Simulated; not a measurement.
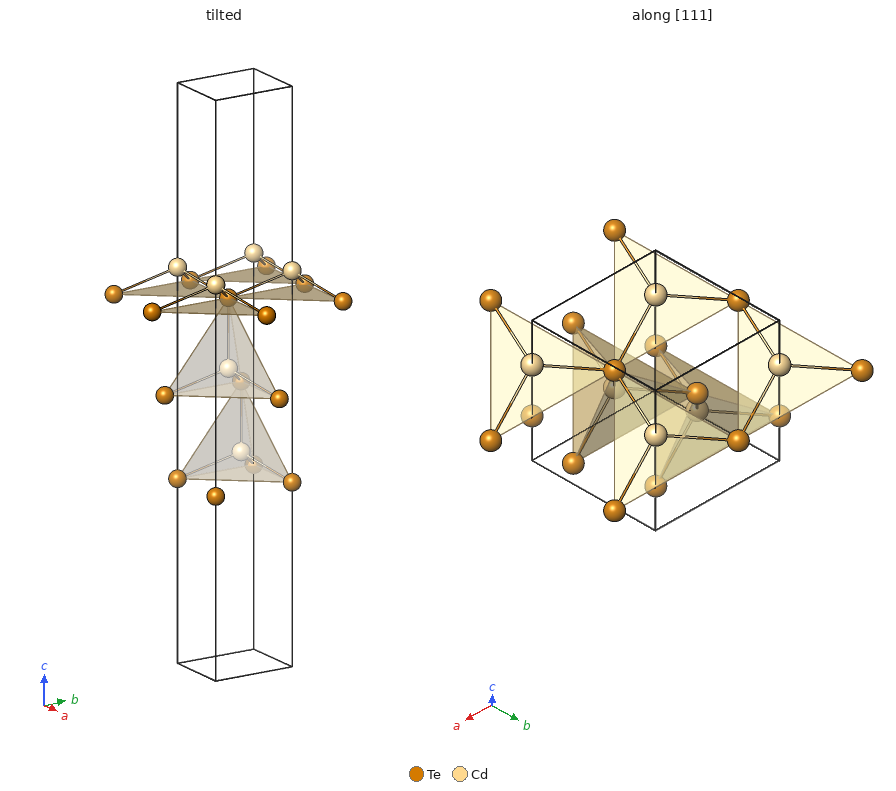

The crystal in a polyhedral representation, seen slightly off an axis and along [111]. The simulation cell is drawn as a box. Some atoms of the next cells are drawn as well. Cell: a = 4.679 Å, b = 4.679 Å, c = 23.596 Å, α = 90.00°, β = 90.00°, γ = 120.00°.

What is this?

This is CdTe. In the cell are 3 Cd, 3 Te, which makes 3 formula units. Cd takes three kinds of site: 1b with four Te in a tetrahedral arrangement at about 2.9 Å; 1c with four Te in a tetrahedral arrangement at about 2.9 Å; 1a with three Te in a trigonal pyramidal arrangement at about 2.9 Å. Te takes three kinds of site: 1a with three Cd in a trigonal pyramidal arrangement at about 2.9 Å; 1b with four Cd in a tetrahedral arrangement at about 2.9 Å; 1c with four Cd in a tetrahedral arrangement at about 2.9 Å. The contacts within bonding distance build CdTe layers parallel to (001).

The starting point was a structure based on an entry of the Crystallography Open Database, from which, or from its relaxed cell, a slab was cut. Earlier steps of the study, as a rule a relaxation of our own, may have changed the cell and positions, so they can lie some per cent off the listed ones. It was the input of a calculation with the program.

At this level of theory the run's own cell isn't at rest (forces up to 0.8 eV/Å), so its distances can differ from those at equilibrium, the more so the softer the solid.

The PBE single point behind this (6 atoms in its input) needed 70 s (wall time) on one thread of Intel Xeon at 2.5 GHz (Skylake/Cascade Lake), with a peak memory of 0.69 GiB. The command was `dft run input.yaml --threads 1 --pin off --max-ram 2560MiB --backend cpu --events-out ev --progress --plain --runs-dir out`. The host was shared with other jobs. The program was a development build.
